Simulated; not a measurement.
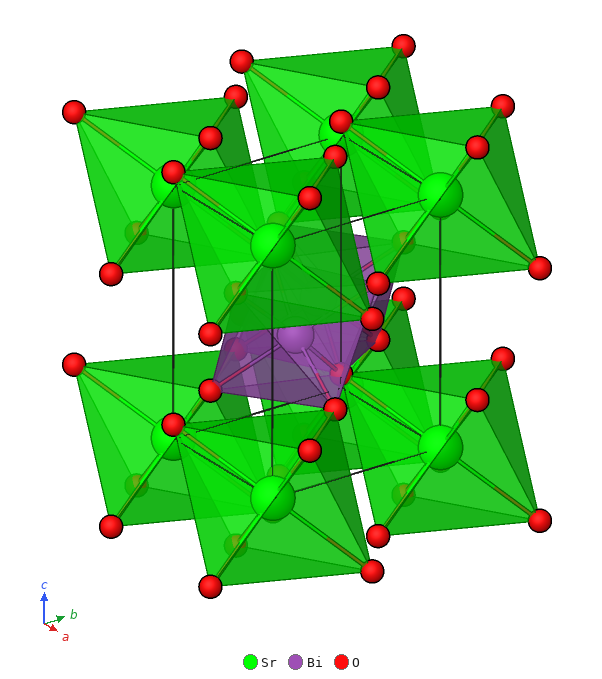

Shown here is a polyhedral view of the crystal, taken slightly off an axis. The outline marks the conventional unit cell. Some atoms of the next cells are drawn as well. Cell: a = 5.55 Å, b = 5.55 Å, c = 5.35 Å, α = 90.00°, β = 90.00°, γ = 120.00°.

Origin: a structure as deposited in the Crystallography Open Database, scaled to 100.4 % of the listed volume; unrelaxed. A calculation with the program used it as input.

Question: Caption:

Answer: Formula: SrBi₂O₆. The structure has P-31m (No. 162) symmetry and a primitive hexagonal lattice. In the cell are 1 Sr, 2 Bi, 6 O, which makes 1 formula unit. The polyhedra are BiO6 octahedra and SrO6 octahedra; they share corners and edges. Sr is linked to six O in an octahedral arrangement at about 2.5 Å. Bi is linked to six O in a distorted octahedral arrangement at about 2.1 Å. The O atoms are each bonded to two Bi and one Sr (about 2.1 Å to Bi, 2.5 Å to Sr). Some metal-metal contacts may not be counted. With all bonds counted the structure is a three-dimensional framework. Leaving out the bonds to Sr, what remains is BiO3 layers parallel to (001).

Electronic-structure method: DFT, PAW plane waves, PBE. Parameters: a basis cut at 420 eV, k-points about 0.26 Å⁻¹ apart, Fermi-Dirac smearing of 0.029 eV, no spin polarisation.

Question: Predict the gap.

Answer: A semiconductor at this level, with a gap of 1.44 eV on the k-mesh.

Question: Give the Bader charge of each element.

Answer: Sr +1.68 e; Bi +2.44 e; O -1.09 e.

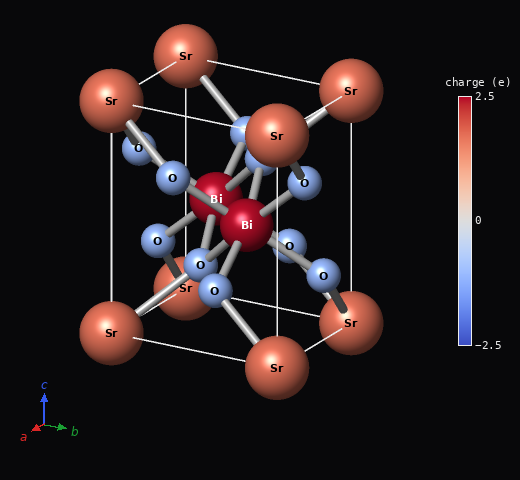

The atoms coloured by those charges. The run's cell of 9 atoms is drawn, so axes and origin can differ from the first picture.

Question: Does the calculation find this structure at rest?

Answer: No. The largest force is 0.10 eV/Å, on O. The pressure is 4.5 GPa, so the cell would expand.

Run time: the run behind this (9 atoms in its input) took 70 s on one thread (processor not recorded). The program was a development build.
